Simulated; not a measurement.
Input structure:

```
Si O
1.0
     4.74810    0.00000    0.00000
     0.00000    4.74810    0.00000
     0.00000    0.00000    7.48800
Si O
4 8
Direct
  0.00000 0.00000 0.00000
  0.00000 0.50000 0.25000
  0.50000 0.50000 0.50000
  0.50000 0.00000 0.75000
  0.25000 0.62338 0.37500
  0.12338 0.25000 0.12500
  0.75000 0.37662 0.37500
  0.87662 0.75000 0.12500
  0.75000 0.12338 0.87500
  0.62338 0.75000 0.62500
  0.25000 0.87662 0.87500
  0.37662 0.25000 0.62500
```

Q: What crystal do these data define?

A: The structure is one of SiO$_{2}$. Its lattice is body-centred tetragonal, its space group I-42d (No. 122). The cell comprises 4 formula units: 4 Si, 8 O. The coordination shell of Si holds four O in a tetrahedral arrangement at 1.62 Å. O is linked to two Si in a bent arrangement at 1.62 Å. The bonds build a three-dimensional framework.

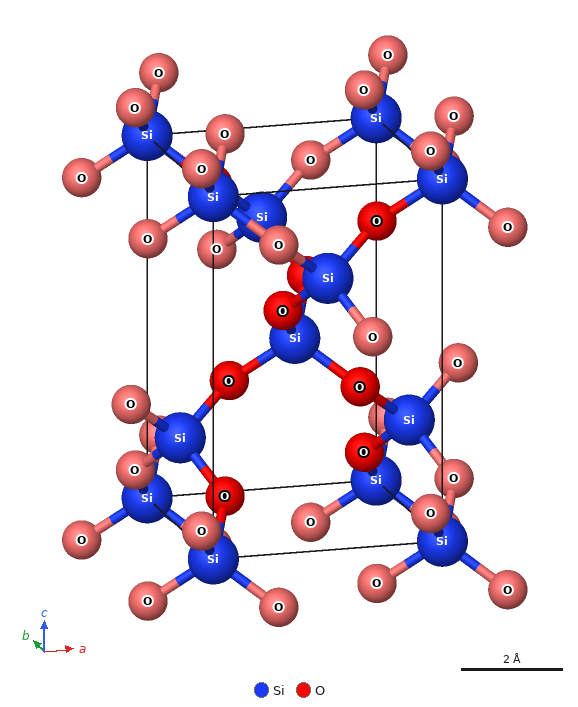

The structure above is drawn in ball-and-stick style and viewed slightly off an axis. The parallelepiped is the conventional unit cell. Periodic images bonded to atoms of the box are shown as well, in fainter colours. Colours: silicon blue, oxygen red.

Its origin is a structure as deposited in the Crystallography Open Database. Earlier steps of the study, as a rule a relaxation of our own, may have changed the cell and positions, so they can lie some per cent off the listed ones. It was run through an electronic-structure code as a DFT input.

Time and hardware: a run of the PBE single point behind this (6 atoms in its input) took 6.2 s on one thread of Arm Neoverse V1, with a peak memory of 0.31 GiB. Command: `dft run input.yaml --threads 1 --pin off --max-ram 2560MiB --backend cpu --events-out ev --progress --plain --runs-dir out`. The host was shared, and the program was a development build.
